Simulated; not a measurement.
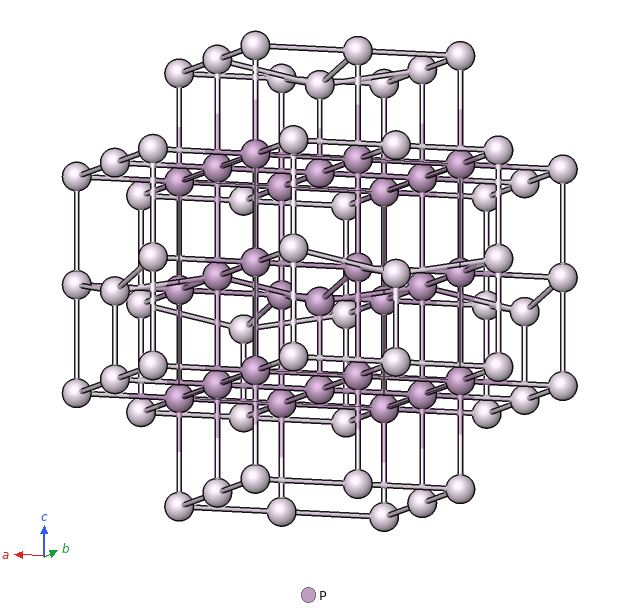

An orthographic ball-and-stick view of the structure, from a general direction. The parallelepiped is the conventional unit cell. The bonded neighbours beyond the faces are included, in fainter colours. Cell: a = 4.815 Å, b = 4.815 Å, c = 4.815 Å, α = 90.00°, β = 90.00°, γ = 90.00°.

Summary of the structure:

The element is phosphorus. The space group is P4mm (No. 99); the lattice is primitive tetragonal. The cell holds eight atoms. From the bonds in the picture, the coordination numbers come out as P 5 to 6 (mean 5.8).

Provenance: a structure as deposited in the Crystallography Open Database. The cell was then strained or its atoms displaced on purpose. The program was used for an electronic-structure calculation on it.

At this level of theory the cell isn't at rest (compressed, at 5 GPa and force components up to 5.7 eV/Å), so its distances can differ from those at equilibrium, the more so the softer the solid.

The PBE+D3(BJ) single point behind this (8 atoms in its input) took 44 s of wall time on one thread of Intel Xeon Platinum 8488C (Sapphire Rapids), with a peak memory of 0.74 GiB. The host was shared, and the program was a development build.
